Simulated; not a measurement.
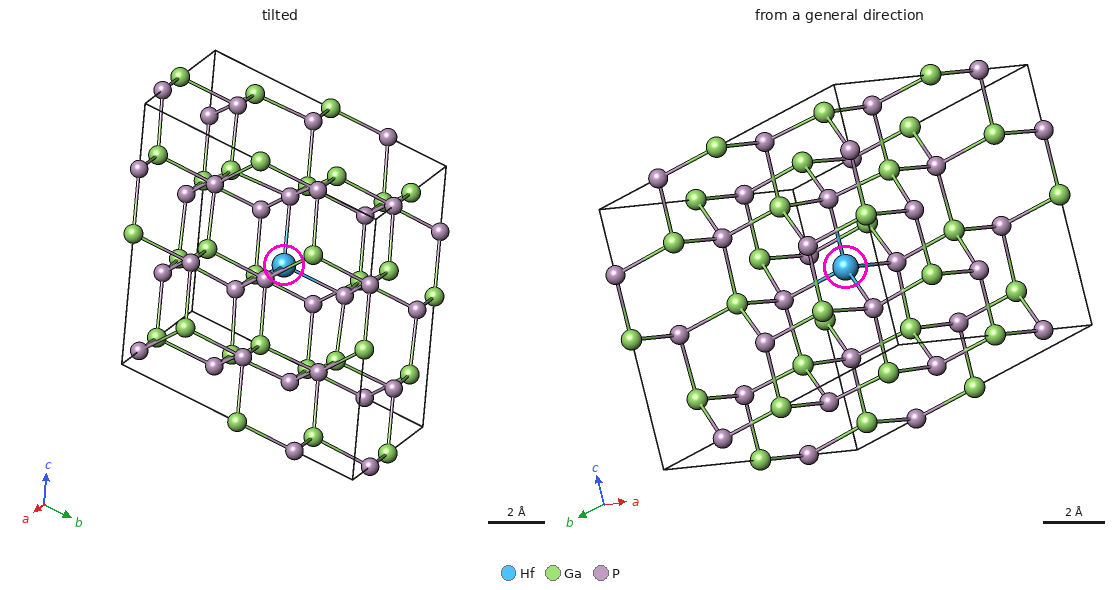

Figure: ball-and-stick view slightly off an axis and from a general direction. Atoms at the boundary of the supercell (the box) are drawn once for each face, edge or corner they touch. The host is GaP, in a cell of 32 sites, and the cell carries a charge of +1. A ring marks the defect's site.

Spot the defect.

Hafnium on a gallium site (a substitutional impurity). It is bonded to four P in a tetrahedral arrangement at about 2.5 Å.

The atoms were relaxed in the host's cell with DFT PBEsol, scalar-relativistic, plane waves, PAW.

Cost: the PBEsol relaxation behind this (32 atoms in its input) took 28 s on 8 threads of Arm Neoverse V1, with a peak memory of 1.5 GiB. The machine was shared, and the program was a development build.
